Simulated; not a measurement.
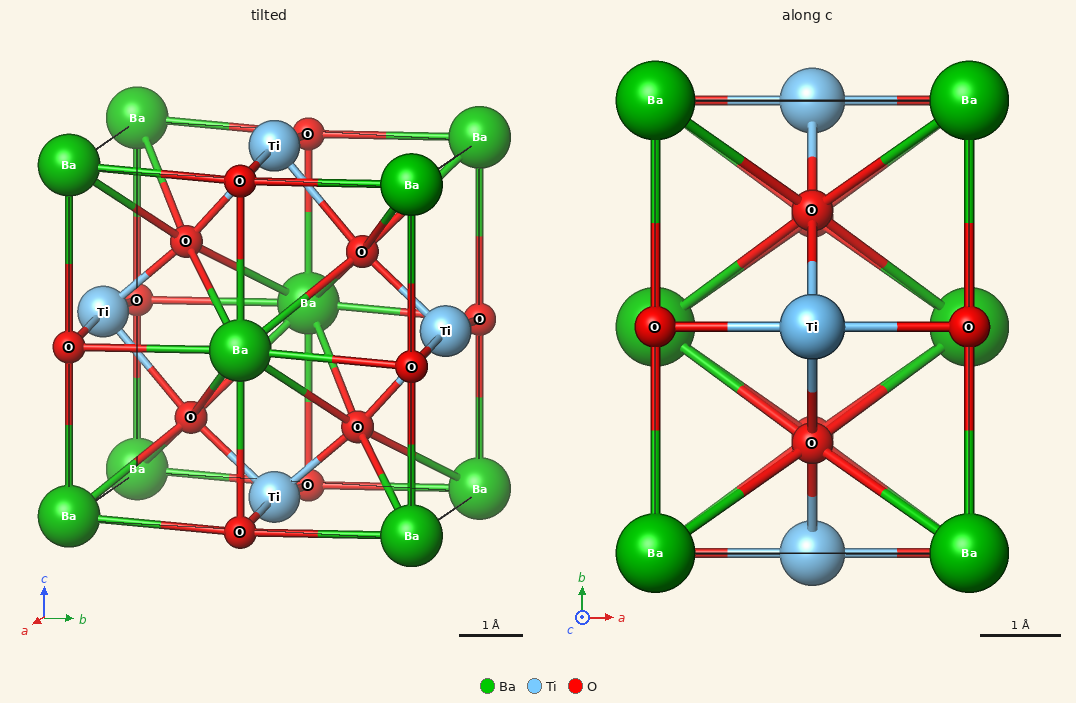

The crystal in a ball-and-stick representation, seen slightly off an axis and along the c axis. One conventional unit cell is framed, with atoms on its boundary repeated.

BaTiO$_{3}$, space group Amm2 (No. 38), a = 3.963 Å, b = 5.715 Å, c = 5.748 Å, α = 90.00°, β = 90.00°, γ = 90.00°. Starting structure: a structure as deposited in the Crystallography Open Database. Earlier steps of the study may have refined or changed the cell and positions. It went into a calculation with the program.

This one geometry was computed with an electronic-structure code (DFT, plane waves, PAW) at three levels of theory: PBE, HSE06 and r2SCAN. It was relaxed beforehand with r2SCAN.

**Which level gives the highest pressure at this volume, and what does that say about its equilibrium volume?**

Highest: PBE (3.2 GPa), which points to the largest equilibrium volume. Lowest, with the smallest volume: HSE06 (-2.1 GPa). Levels within 0.5 GPa of each other can't be told apart.

**How does the band gap change with the level of theory?**

PBE: a gap of 2.29 eV, indirect; r2SCAN: a gap of 2.66 eV, indirect; HSE06: a gap of 3.75 eV, indirect.

**Collect the results in a table.**

| level | cutoff (eV) | k-mesh of the run's cell | gap (eV) | pressure (GPa) |
| --- | --- | --- | --- | --- |
| PBE | 420 | 6×6×6 | 2.29 | 3.2 |
| HSE06 | 420 | 4×4×4 | 3.75 | -2.1 |
| r2SCAN | 500 | 6×6×6 | 2.66 | 0.0 |

Gaps are taken on the k-mesh or band path of each run.

Wall time of the runs with 5 atoms in the input: PBE single point, 3.7 s; r2SCAN single point, 7.1 s; HSE06 single point, 54 s. They ran on 4 threads of Arm Neoverse V1. Launch command: `dft run input.yaml --threads 4 --pin off --max-ram 5529MiB --backend cpu --events-out ev --progress --plain --runs-dir out`. This isn't a like-for-like benchmark. The hosts were shared with other jobs. The program was a development build.
